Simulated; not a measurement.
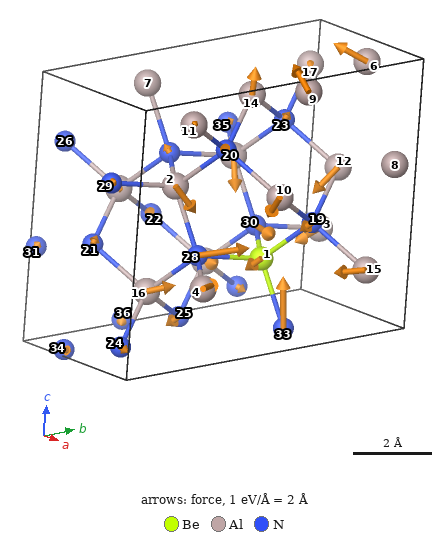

Starting geometry of a defect cell of composition BeAl17N18 with the computed forces as orange arrows. The picture is a ball-and-stick view of the cell of the calculation, seen slightly off an axis.

Level of theory: DFT PBE, scalar-relativistic, plane waves, PAW. Settings: plane-wave cutoff 420 eV; k-point mesh 2 × 2 × 2; occupations gaussian; smearing width 0.02 eV; mesh shifted by (0.5, 0.5, 0.5); collinear spin; atoms relaxed in a fixed cell; force threshold 0.03 eV/Å; at most 40 steps.

> Is this structure relaxed? If not, where do the atoms go?

It isn't relaxed: the largest force vector, on N atoms, is 0.70 eV/Å. The final displacements follow the starting forces only in part (cosine between the two patterns 0.80). The Be atom moves most: 0.11 Å along [−1 −1 −1]. By element the largest moves are Be 0.11 Å, N 0.08 Å, Al 0.04 Å. The cell stays as it was. Some distances before and after: Be–N 1.915 → 2.059 Å, Be–N 1.902 → 1.792 Å, Al–N 1.915 → 1.943 Å, Al–N 1.902 → 1.925 Å. Bond angles that change, for instance: N–Be–N 108.2° → 104.2°, Be–N–Al 110.7° → 114.3°, N–Be–N 110.7° → 114.2°. Over 6 accepted moves (7 points after the start) the energy falls by 0.200 eV per cell of the calculation. Largest force component: 0.55 eV/Å at the start, 0.018 eV/Å at the end. The line search rejected the trial step at point 4 of the run, counted from 0.

Limits of the set-up: the k-point mesh is coarse for a cell with partly filled bands; the periodic images lie only 7.4 Å apart, so the values are limited by the cell's size.

Cost: the PBE relaxation behind this (36 atoms in its input) took 40 s (wall time) on 8 threads of Arm Neoverse V2, with a peak memory of 1.1 GiB. Command: `dft run input.yaml --threads 8 --pin off --max-ram 16384MiB --backend cpu --events-out ev --progress --plain --runs-dir out`. The host was shared with other jobs. The program was a development build.
